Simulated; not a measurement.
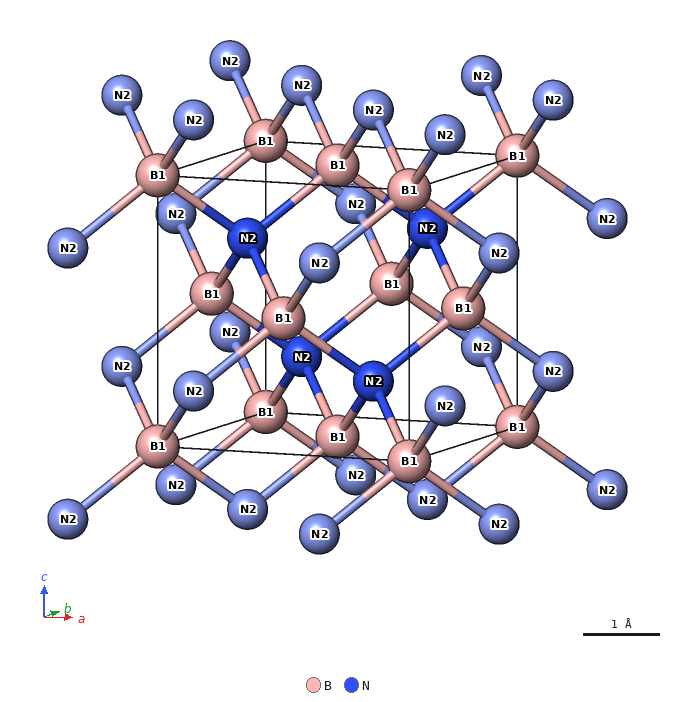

The input geometry of the first run (ball-and-stick view of the cell 4 times as large as that of the calculation, set on its symmetry axes, seen slightly off an axis; neighbours outside the cell are drawn fainter; atoms are numbered from 1 in the order of the input). Near neighbours in the crystal (not all of them lie inside the picture): B has 4 N at 1.58 Å; N has 4 B at 1.58 Å.

## Two runs on BN

System: BN (F-43m, 2 atoms in the cell).
Method of the first run: DFT, r2SCAN, plane waves, PAW, no spin polarisation.

The structure derives from an entry of the Crystallography Open Database. The geometry comes from this level: r2SCAN (a point of a series of strains). Text and figures count atoms from 1; the logs count them from 0 in places.

**Input, the first run**
```yaml
crystal:
  lattice:
    - [0.0, 1.8232337647, 1.8232337647]
    - [1.8232337647, 0.0, 1.8232337647]
    - [1.8232337647, 1.8232337647, 0.0]
  atoms:
    - { symbol: B, position: [0.0, 0.0, 0.0] }
    - { symbol: "N", position: [0.25, 0.25, 0.25] }
kpoints:
  mp_grid: { grid: [12, 12, 12] }
  band_path:
    path:
      - [0.0, 0.0, 0.0]
      - [-0.5, -0.5, 0.0]
      - [-0.375, -0.375, 0.25]
      - [-0.375, 0.0, 0.375]
      - [0.0, 0.0, 0.5]
      - [-0.5, -0.25, 0.25]
      - [0.0, 0.5, 0.5]
    npoints: 1
hamiltonian:
  xc: r2scan
scf:
  occupations: { method: fixed }
  n_extra_bands: 4
output:
  forces: true
  stress: true
  eigenvalues: true
```

Launched with:
```bash
dft run input.yaml --threads 4 --pin off --max-ram 5529MiB --backend cpu --events-out ev --progress --plain --runs-dir out
```

Hardware: 4 threads of Arm Neoverse V1, 24 GiB of memory available, shared host.

**Output, shortened to warnings, some set-up lines, iterations and results (the first run)**
```
Basis set: ecut = 500 eV, 331 PW (Γ), exchange–correlation on 80×80×80 points (64 copies of the dense FFT grid, shifted against one another)
Symmetry: 24 space group operations
k-points: 72 of 1728 (time reversal used)
Initial density: superposition of atomic densities (neutral atoms: chi_scale 0, normalization atom), corrected by the library's trained network
[...]
SCF iter   1: F=—  HF=-543.905533 eV  |F-HF|=—  |Δ(HF+E_count)|=         —  Δρ=1.18e-2  dr2=1.32e-2  dr2_τ=3.03e-1  ethr=1.77e-3  ⟨swp⟩=3.9  Hψ=3306  notcnv=0  defer=102
SCF iter   2: F=—  HF=-543.993288 eV  |F-HF|=—  |Δ(HF+E_count)|=   8.78e-2  Δρ=6.41e-3  dr2=1.78e-3  dr2_τ=2.64e-4  ethr=1.65e-4  ⟨swp⟩=2.0  Hψ=1598  notcnv=0  defer=130
SCF iter   3: F=—  HF=-543.993551 eV  |F-HF|=—  |Δ(HF+E_count)|=   2.64e-4  Δρ=1.84e-3  dr2=1.54e-4  dr2_τ=3.11e-5  ethr=2.22e-5  ⟨swp⟩=2.6  Hψ=812  notcnv=0  defer=135
SCF iter   4: F=—  HF=-543.993570 eV  |F-HF|=—  |Δ(HF+E_count)|=   1.89e-5  Δρ=1.87e-4  dr2=2.56e-6  dr2_τ=2.42e-7  ethr=1.93e-6  ⟨swp⟩=3.0  Hψ=1011  notcnv=0  defer=135
SCF iter   5: F=—  HF=-543.993570 eV  |F-HF|=—  |Δ(HF+E_count)|=   1.58e-8  Δρ=7.03e-5  dr2=4.78e-7  dr2_τ=2.10e-8  ethr=3.20e-8  ⟨swp⟩=2.5  Hψ=849  notcnv=0
SCF iter   6: F=-543.993570 eV  HF=-543.993570 eV  |F-HF|=3.30e-9  |Δ(HF+E_count)|=   3.34e-8  Δρ=1.28e-5  dr2=1.48e-8  dr2_τ=3.47e-10  ethr=1.25e-9  ⟨swp⟩=5.8  Hψ=2972  …
SCF 1 converged in 6 iterations: F = -543.993570 eV  dr2 = 1.48e-8
NSCF: frozen V_eff on 7 k-points
SCF converged after 6 iterations
Free energy (F): -543.993570 eV
Harris-Foulkes:  -543.993570 eV  (|F-HF|=3.30e-9)
Internal energy: -543.993570 eV  (E = F + TS)
E sigma→0 (E₀):  -543.993570 eV
Fermi energy:    10.595652 eV
--- Per-component energies (eV) ---
  E_band       = 19.686746
  E_kinetic    = 184.341387
  E_local      = -177.710112  (includes V_loc(G=0)·N_el)
  E_nonlocal   = 55.621059
  E_hartree    = 50.298796
  E_xc         = -91.913137
  E_vxc        = -127.199759  (∫ρ·V_xc dr)
  E_paw        = -209.291642  (= ΣΔE_a)
  E_vpaw       = -22.939824  (= ΣTr[D̂ρ^β])
  E_aug_tail   = 0.000021  (compensation charges beyond the density's cutoff)
  E_vtau       = 6.977756  (kinetic-family band-sum trace: ∫τ·v_τ [+ j·A + Jᵃ·Aᵃ] dr)
  E_ewald      = -355.291936
  E_core_change = -0.048007  (= ΣΔE_core)
  E_smearing   = -0.000000  (= −TS)
  E_closure    = -0.000000  (closes the sum)
  Σ components = -543.993570   (vs F -543.993570, Δ=0.00e0)
--- Forces (eV/Å), atoms counted from 1 ---
  atom   1  B      0.00000000    -0.00000000     0.00000000
  atom   2  N     -0.00000000    -0.00000000     0.00000000
  max |Σ_I F_I| component: 6.11e-16 eV/Å
--- Stress (GPa, compression-positive) ---
      -11.260565      -0.000000      -0.000000
        0.000000     -11.260565       0.000000
       -0.000000       0.000000     -11.260565
  P = ⅓ Tr σ = -11.2606 GPa (-112.606 kbar)
```

For the second run the input was changed thus:
```diff
-  xc: r2scan
+  xc: pbe
-  occupations: { method: fixed }
+  occupations: { method: fermi_dirac, width: 0.02 }
```

What does this change do to the results?

The total energies belong to different methods, so their difference says nothing on which is more stable or more accurate. The gap on the mesh goes from 4.96 to 4.44 eV. The pressure goes from −11.26 to −6.45 GPa. The functional changes from r2SCAN to PBE. The number of SCF iterations is the same. The default cutoff goes from 500 to 420 eV with the change. The plane waves at Γ go from 331 to 259.

**Output, shortened to warnings, some set-up lines, iterations and results (the second run)**
```
Basis set: ecut = 420 eV, 259 PW (Γ), exchange–correlation on 36×36×36 points (8 copies of the dense FFT grid, shifted against one another)
Symmetry: 24 space group operations
k-points: 72 of 1728 (time reversal used)
Initial density: superposition of atomic densities (neutral atoms: chi_scale 0, normalization atom), corrected by the library's trained network
[...]
SCF iter   1: F=—  HF=-542.271332 eV  |F-HF|=—  |Δ(HF+E_count)|=         —  Δρ=1.74e-3  dr2=2.15e-4  ethr=1.77e-3  ⟨swp⟩=4.9  Hψ=3707  notcnv=0
SCF iter   2: F=—  HF=-542.271416 eV  |F-HF|=—  |Δ(HF+E_count)|=   8.41e-5  Δρ=8.78e-4  dr2=2.80e-5  ethr=2.69e-6  ⟨swp⟩=2.3  Hψ=1426  notcnv=0
SCF iter   3: F=—  HF=-542.271449 eV  |F-HF|=—  |Δ(HF+E_count)|=   3.27e-5  Δρ=4.13e-4  dr2=6.07e-6  ethr=3.50e-7  ⟨swp⟩=2.0  Hψ=782  notcnv=0
SCF iter   4: F=—  HF=-542.271461 eV  |F-HF|=—  |Δ(HF+E_count)|=   1.24e-5  Δρ=1.71e-4  dr2=1.00e-6  ethr=7.59e-8  ⟨swp⟩=2.0  Hψ=790  notcnv=0
SCF iter   5: F=-542.271464 eV  HF=-542.271464 eV  |F-HF|=1.36e-7  |Δ(HF+E_count)|=   2.65e-6  Δρ=3.81e-5  dr2=4.85e-8  ethr=1.25e-8  ⟨swp⟩=2.8  Hψ=902  notcnv=0
SCF iter   6: F=-542.271464 eV  HF=-542.271464 eV  |F-HF|=1.68e-9  |Δ(HF+E_count)|=   1.44e-7  Δρ=4.69e-6  dr2=8.92e-10  ethr=6.07e-10  ⟨swp⟩=2.2  Hψ=1957  notcnv=0
SCF 1 converged in 6 iterations: F = -542.271464 eV  dr2 = 8.92e-10
NSCF: frozen V_eff on 7 k-points
SCF converged after 6 iterations
Free energy (F): -542.271464 eV
Harris-Foulkes:  -542.271464 eV  (|F-HF|=1.68e-9)
Internal energy: -542.271464 eV  (E = F + TS)
E sigma→0 (E₀):  -542.271464 eV
Fermi energy:    12.987286 eV
--- Per-component energies (eV) ---
  E_band       = 24.165679
  E_kinetic    = 184.089630
  E_local      = -177.857926  (includes V_loc(G=0)·N_el)
  E_nonlocal   = 56.372177
  E_hartree    = 49.785325
  E_xc         = -93.068033
  E_vxc        = -115.733049  (∫ρ·V_xc dr)
  E_paw        = -206.300801  (= ΣΔE_a)
  E_vpaw       = -22.275666  (= ΣTr[D̂ρ^β])
  E_aug_tail   = 0.000100  (compensation charges beyond the density's cutoff)
  E_ewald      = -355.291936
  E_smearing   = -0.000000  (= −TS)
  E_closure    = 0.000000  (closes the sum)
  Σ components = -542.271464   (vs F -542.271464, Δ=0.00e0)
--- Forces (eV/Å), atoms counted from 1 ---
  atom   1  B      0.00000000    -0.00000000     0.00000000
  atom   2  N     -0.00000000    -0.00000000     0.00000000
  max |Σ_I F_I| component: 6.85e-16 eV/Å
--- Stress (GPa, compression-positive) ---
       -6.452247       0.000000      -0.000000
       -0.000000      -6.452247       0.000000
       -0.000000       0.000000      -6.452247
  P = ⅓ Tr σ = -6.4522 GPa (-64.522 kbar)
```

**The two runs side by side**

| quantity | the first run | the second run |
| --- | --- | --- |
| outcome | converged | converged |
| free energy per atom (eV) | −271.9968 | −271.1357 |
| gap on the mesh (eV) | 4.96 | 4.44 |
| pressure (GPa) | −11.26 | −6.45 |
| largest force (eV/Å) | 0.000 | 0.000 |
| SCF iterations | 6 | 6 |
| irreducible k-points | 72 | 72 |
| plane waves at Γ | 331 | 259 |

For the first run: The cell is under a tension of 11.3 GPa at this level, so it is not at its volume of zero pressure. For the second run: The cell is under a tension of 6.5 GPa at this level, so it is not at its volume of zero pressure.

Wall-clock times with 2 atoms in the input: PBE single point, 0.49 s; r2SCAN single point, 0.83 s. They ran on 4 threads of Arm Neoverse V1. Each time covers all that its run computed. The machines were shared, so the times are rough. The program was a development build.
